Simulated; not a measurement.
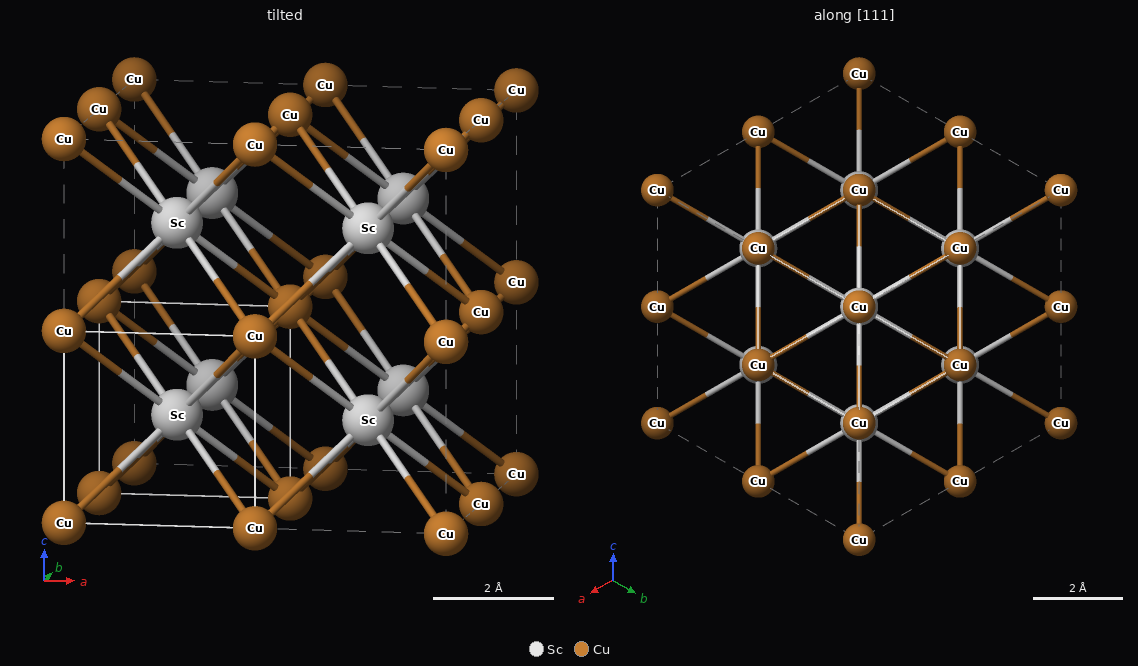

The figure gives a ball-and-stick picture of the atoms, viewed slightly off an axis and along [111]. The conventional unit cell (solid box) is repeated to 2×2×2 cells.

In words:

The compound is ScCu. The structure has Pm-3m (No. 221) symmetry and a primitive cubic lattice. Its structure type: caesium chloride (CsCl, B2) type. The cell holds 2 atoms (1 Sc, 1 Cu), Z = 1. About every Sc there are eight Cu in a cubic arrangement at about 2.8 Å. Around each Cu lie eight Sc in a cubic arrangement at about 2.8 Å. The bonds build a three-dimensional framework.

It goes back to a structure listed in the Materials Project. Earlier steps of the study may have refined or changed the cell and positions. It was the input of a calculation with the program.

At this level of theory the cell isn't at rest (stretched, at -6 GPa), so its distances can differ from those at equilibrium, the more so the softer the solid.

Timing: the run behind this (2 atoms in its input) took 4.4 s (wall time) on one thread (processor not recorded). The program was a development build.
